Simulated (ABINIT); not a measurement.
## Single-point calculation of Co (part 4 of 4)

The same run, continued: Co (4 atoms in the cell); Kohn-Sham DFT of a periodic cell, LDA, JTH PAW LDA v2.0, spin-polarised (ABINIT 10.8.3); cutoff 544.23 eV, 5×5×2 k-mesh, fermi-dirac of 0.05 eV, collinear spins. The structure derives from a Materials Project entry.

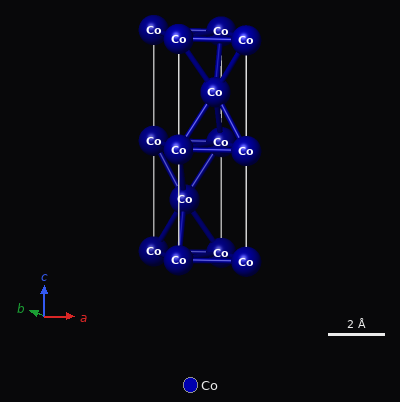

**Figure 1.** The structure as given in the input (ball-and-stick view of the cell of the calculation, seen slightly off an axis).

**Output, continued**
```
--- !EnergyTerms
iteration_state     : {dtset: 1, }
comment             : Components of total free energy in Hartree
kinetic             :  4.73093285497249E+01
hartree             :  1.36075193194840E+02
xc                  : -1.26162498874269E+01
Ewald energy        : -4.01040251871315E+02
psp_core            :  1.37636599144511E+01
local_psp           : -4.69933673706117E+02
PAW spherical_terms :  1.00304000935019E+02
internal            : -5.86137992870822E+02
'-kT*entropy'       : -1.33524602340409E-03
total_energy        : -5.86139328116846E+02
total_energy_eV     : -1.59496636513473E+04
...

--- !EnergyTermsDC
iteration_state     : {dtset: 1, }
comment             : '"Double-counting" decomposition of free energy'
band_energy         : -4.65299212236908E+01
Ewald energy        : -4.01040251871315E+02
psp_core            :  1.37636599144511E+01
xc_dc               : -1.32181233917941E+02
PAW spherical_terms : -2.01502467874902E+01
internal            : -5.86137993885985E+02
'-kT*entropy'       : -1.33524602340409E-03
total_energy_dc     : -5.86139329132009E+02
total_energy_dc_eV  : -1.59496636789713E+04
...

--- !EnergyTermsWithPAWCore
iteration_state     : {dtset: 1, }
comment             : 'Components of total free energy, including PAW core contributions'
Total energy        : -5.56447824344319E+03
Total energy DC     : -5.56447824445835E+03
Total energy (eV)   : -1.51417166739690E+05
Total energy DC (eV): -1.51417166767314E+05
...

 Cartesian components of stress tensor (hartree/bohr^3)
  sigma(1 1)=  4.57662677E-04  sigma(3 2)=  0.00000000E+00
  sigma(2 2)=  4.57662676E-04  sigma(3 1)=  0.00000000E+00
  sigma(3 3)=  7.13986506E-04  sigma(2 1)=  1.12552257E-12

-Cartesian components of stress tensor (GPa)         [Pressure= -1.5979E+01 GPa]
- sigma(1 1)=  1.34649008E+01  sigma(3 2)=  0.00000000E+00
- sigma(2 2)=  1.34649008E+01  sigma(3 1)=  0.00000000E+00
- sigma(3 3)=  2.10062083E+01  sigma(2 1)=  3.31140172E-08

== END DATASET(S) ==============================================================
================================================================================

 -outvars: echo values of variables after computation  --------
            acell      1.8897261259E+00  1.8897261259E+00  1.8897261259E+00 Bohr
           etotal     -5.8613932913E+02
            fcart      3.2441959387E-28  1.2903146524E-28 -0.0000000000E+00
                       7.2093243083E-30 -2.0811526650E-29 -0.0000000000E+00
                      -3.3883824249E-28 -8.7408411938E-29 -0.0000000000E+00
                       7.2093243083E-30 -2.0811526650E-29 -0.0000000000E+00
            rprim      2.4705617809E+00  0.0000000000E+00  0.0000000000E+00
                      -1.2352808905E+00  2.1395692639E+00  0.0000000000E+00
                       0.0000000000E+00  0.0000000000E+00  8.0882338000E+00
           strten      4.5766267659E-04  4.5766267562E-04  7.1398650645E-04
                       0.0000000000E+00  0.0000000000E+00  1.1255225689E-12
           xangst      1.2352808900E+00  7.1318975390E-01  6.0661753473E+00
                      -4.2956174685E-10 -7.3585028928E-10  4.0441168973E+00
                      -4.6289489286E-10  1.4263795085E+00  2.0220584473E+00
                      -4.2956174685E-10 -7.3585028928E-10 -2.7280083280E-09
             xred      6.6666666632E-01  3.3333333299E-01  7.4999999966E-01
                      -3.4583434264E-10 -3.4392449999E-10  4.9999999966E-01
                       3.3333333299E-01  6.6666666632E-01  2.4999999966E-01
                      -3.4583434264E-10 -3.4392449999E-10 -3.3728109194E-10
 Calculation completed.
```

This output came from the following input.

**The input**
```
# Pseudopotentials
pp_dirpath "./"
pseudos "Co.LDA_PW-JTH.xml"

# Structure
acell 3*1.0 Angstrom
rprim
     2.4705617809     0.0000000000     0.0000000000
    -1.2352808905     2.1395692639     0.0000000000
     0.0000000000     0.0000000000     8.0882338000
ntypat 1
znucl 27
natom 4
typat 1 1 1 1
xcart
     2.3343425701     1.3477333110    11.4634100355
     0.0000000000     0.0000000000     7.6422733570
    -0.0000000003     2.6954666224     3.8211366785
     0.0000000000     0.0000000000     0.0000000000

# Plane-wave basis
ecut 544.227725 eV
pawecutdg 40.0

# k points
kptopt 1
ngkpt 5 5 2
nshiftk 1
shiftk 0.0 0.0 0.0

# Exchange and correlation
ixc 7

# Bands and occupations
nband 43
occopt 3
tsmear 0.05 eV

# Spin
nsppol 2
spinat
     0.0000000000     0.0000000000     2.0000000000
     0.0000000000     0.0000000000     2.0000000000
     0.0000000000     0.0000000000     2.0000000000
     0.0000000000     0.0000000000     2.0000000000

# SCF cycle
nstep 100
tolvrs 1.0e-9

# Output
iomode 3
prtwf 0
prtden 0
prteig 0
prtebands 0
prtvol 2
```

Launch command:
```bash
abinit run.abi > log 2>&1
```

**Results in brief**

- outcome: converged
- space group (tolerance 0.01 Å): P6₃/mmc (194)
- electrons treated: 68
- free energy: −15949.6637 eV
- Fermi energy: 14.152 eV
- gap on the k-point mesh: none (metallic)
- net moment of the cell: 6.89 μB
- pressure: −15.98 GPa
- largest force (length of the vector): under 0.001 eV/Å
- hardware: 1 thread of Arm Neoverse V1, 24 GiB of memory available, shared host
- wall time: 1.7 min
- peak memory: 0.12 GiB

**Notes**

The k-point mesh may be coarse for a cell of this size, so the results may not be converged.
